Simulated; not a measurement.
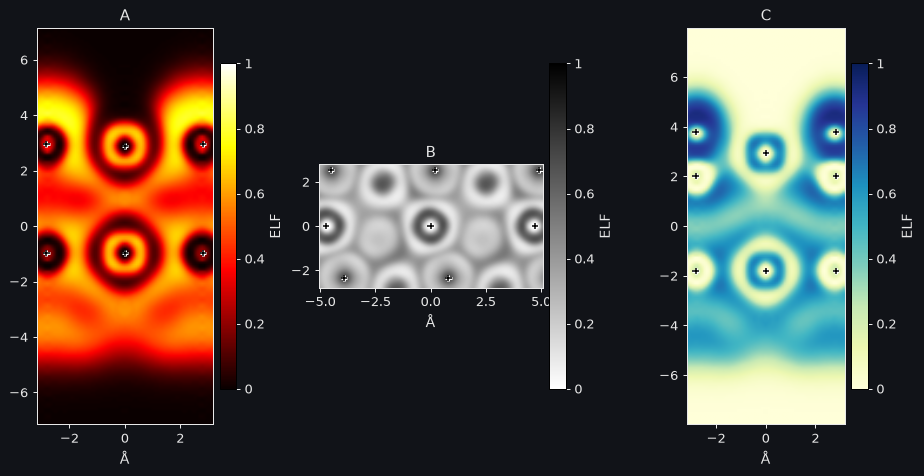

The ELF of 3 systems, each on a plane through atoms (crosses mark nuclei in the plane).

Computed with DFT PBEsol, scalar-relativistic, plane waves, PAW.

System 1: TiNi, the (110) plane of the conventional cell. Space group P2₁/m; computed without spin polarisation.

```
Ti Ni
1.0
     2.89069    0.00000   -0.09992
     0.00000    3.97873    0.00000
    -0.82070    0.00000    4.64469
Ti Ni
2 2
Direct
  0.38831 0.75000 0.71559
  0.61169 0.25000 0.28441
  0.06192 0.75000 0.17077
  0.93808 0.25000 0.82923
```

System 2: TiAl (slab), the (110) plane of the calculation cell, a cut from vacuum to vacuum. Relaxed with some atoms or directions held in place (force components of up to 0.5 eV/Å remain); computed without spin polarisation.

System 3: Ti$_{4}$Al$_{4}$N (slab), the (11̄0) plane of the calculation cell, a cut from vacuum to vacuum. Computed without spin polarisation.

```
CELL_PARAMETERS angstrom
3.95295 0.00000 0.00000
0.00000 4.03874 0.00000
0.00000 0.00000 24.92943
ATOMIC_POSITIONS crystal
Ti 0.50000 0.00000 0.34096
Al 0.00000 0.50000 0.34096
Ti 0.00000 0.00000 0.42025
Al 0.50000 0.50000 0.42025
Ti 0.50000 0.00000 0.50096
Al 0.00000 0.50000 0.50174
Ti 0.00000 0.00000 0.61027
Al 0.50000 0.50000 0.57326
N 0.50000 0.50000 0.64452
```

> Which map belongs to which system?

Panel A is system 2, TiAl: the plane holds Ti and Al. Panel B is system 1, TiNi: the plane holds Ti and Ni. Ti–Ni (2.50 Å): the ELF is about 0.25 at the midpoint (no localised pair shows between them). Panel C is system 3, Ti$_{4}$Al$_{4}$N: the plane holds Ti, Al and N. Al–N (1.78 Å): the ELF peaks at about 0.85 in the valence shell of N, 0.6 Å from its nucleus, and is about 0.80 at the midpoint.

Wall-clock times: PBEsol relaxation (2 runs, 8 to 9 atoms), 32 s to 3 min each; PBEsol cell relaxation (4 atoms), 6.5 min. They ran on one thread of AMD EPYC 9R45 (Zen 5) or Intel Xeon Platinum 8259CL (Skylake/Cascade Lake), where recorded. Launch command of the longest: `dft run input.yaml --threads 1 --pin off --max-ram 2560MiB --backend cpu --events-out ev --progress --plain --runs-dir out`. This isn't a like-for-like benchmark. Some hosts were shared, and the program was a development build.
